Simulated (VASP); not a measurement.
System: rutile TiO$_{2}$, space group P4_2/mnm, 6 atoms in the cell.

```cif
data_structure
_symmetry_space_group_name_H-M 'P4_2/mnm'
_symmetry_Int_Tables_number 136
_cell_length_a 4.5927
_cell_length_b 4.5927
_cell_length_c 2.9417
_cell_angle_alpha 90.000
_cell_angle_beta 90.000
_cell_angle_gamma 90.000
_cell_volume 62.05
loop_
_atom_site_label
_atom_site_type_symbol
_atom_site_symmetry_multiplicity
_atom_site_Wyckoff_symbol
_atom_site_fract_x
_atom_site_fract_y
_atom_site_fract_z
_atom_site_occupancy
Ti1 Ti 2 a 0.00000 0.00000 0.00000 1
O1 O 4 f 0.30432 0.30432 0.00000 1
```

VASP; r2SCAN, VASP PAW PBE potentials, release 64 (Ti_sv, O), no spin polarisation, no spin-orbit coupling, 6×6×10 k mesh, 520 eV cutoff, Gaussian smearing of 0.03 eV.

What does the calculation give for the electronic structure?

There is a gap; over the k points computed it is 2.24 eV (direct to within 0.02 eV). Within the window shown, the tallest peak of the filled states lies 4.6 eV under the valence-band top, at about 6.7 states per eV and cell.

The PAW data sets were made with another functional. LDA, GGA and most meta-GGA functionals understate gaps. The cell was derived from a database entry in an earlier step, so it needn't be the measured one.

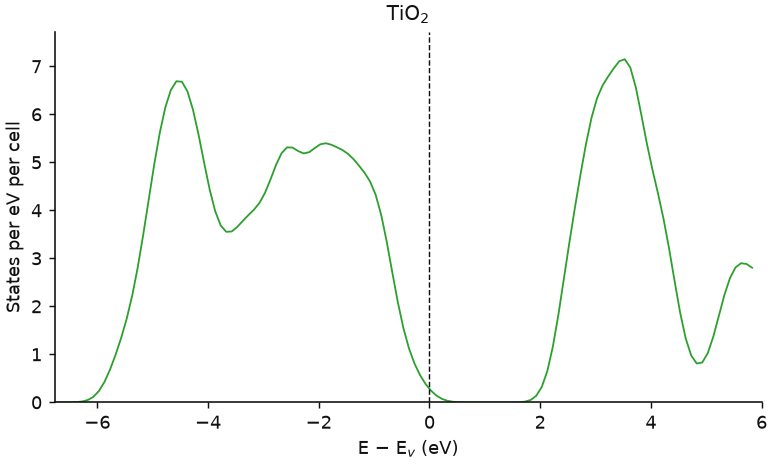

Density of states. Energies are counted from the top of the valence band. The DOS curve is built from the levels of the k mesh with Gaussians 0.55 eV wide, which also blur the band edges; ripples of that width can come from the mesh.

Timing: the r2SCAN band structure behind this (6 atoms in its input) took 7.1 min on 2 MPI ranks of Intel Xeon Platinum 8488C (Sapphire Rapids). Command: `mpirun -np 2 vasp_std > vasp.out`. The host was shared with other jobs.
